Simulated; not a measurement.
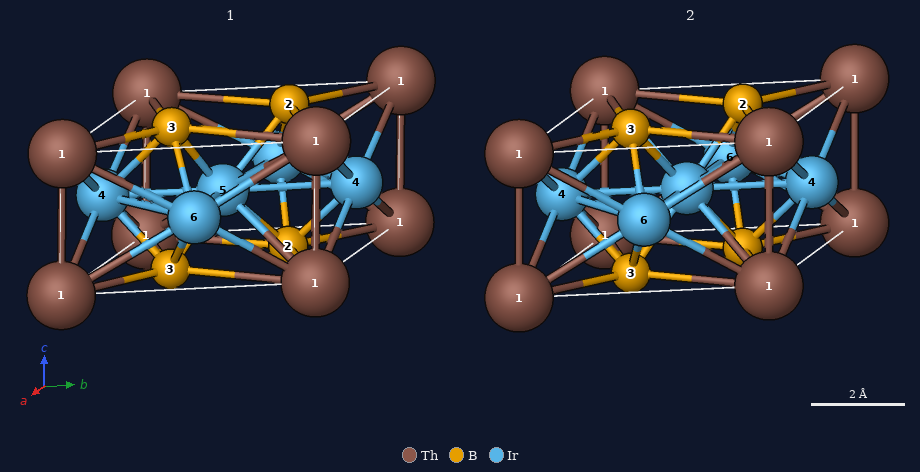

Two geometries of solid ThB2Ir3 (built on the ThB2Ir3-type type): one is the relaxed structure, the other was perturbed away from it. Style: ball-and-stick. Shown: the cell of the calculation, slightly off an axis.

Theory: DFT PBE, scalar-relativistic, plane waves, PAW. Set-up: plane-wave cutoff 420 eV; k-point mesh 6 × 6 × 10; occupations gaussian; smearing width 0.05 eV; no spin polarisation.

**Which is the distorted one, and what does the distortion cost?**

Structure 1 is the perturbed one. The cell is strained by +2.3 % roughly along [1 2 1], −1.5 % roughly along [1 0 3], −2.8 % roughly along [3 1 −2] (volume −2.0 %) and atoms are displaced by up to 0.17 Å (root mean square over those that move 0.12 Å) relative to the cell: B2 0.11 Å roughly along [3 2 2], Ir6 0.17 Å along [2 3 1], Th1 0.09 Å along [−2 0 −1]. No relaxation follows. Near-neighbour distances before and after: Ir–Ir 2.747 → 2.540 to 2.984 Å, B–Th 3.172 → 2.940 to 3.326 Å, B–Ir 2.263 → 2.092 to 2.395 Å, Ir–Th 3.186 → 3.080 to 3.340 Å. The space group (tolerance 0.01 Å) goes from P6/mmm (No. 191) to P1 (No. 1). Energy change: +137 meV per atom. Pressure: 0.2 GPa before, 9.9 GPa after. The principal stresses (compression positive) are 15.5 GPa along [3 1 −2], 9.5 GPa roughly along [1 0 3], 4.8 GPa along [1 3 1]. The largest forces, 2.9 eV/Å, act on Ir5 and Ir6; on Ir5 it points along [−1 2 1]. The forces mostly point back along the displacements (cosine −0.90).

Wall time of the runs with 6 atoms in the input: PBE fixed-volume relaxation, 8.6 s; PBE single point, 12 s. They ran on 4 threads of Arm Neoverse V2. Launch command: `dft run input.yaml --threads 4 --pin off --max-ram 8192MiB --backend cpu --events-out ev --progress --plain --runs-dir out`. This isn't a like-for-like benchmark. The hosts were shared, so the times are rough. The program was a development build.
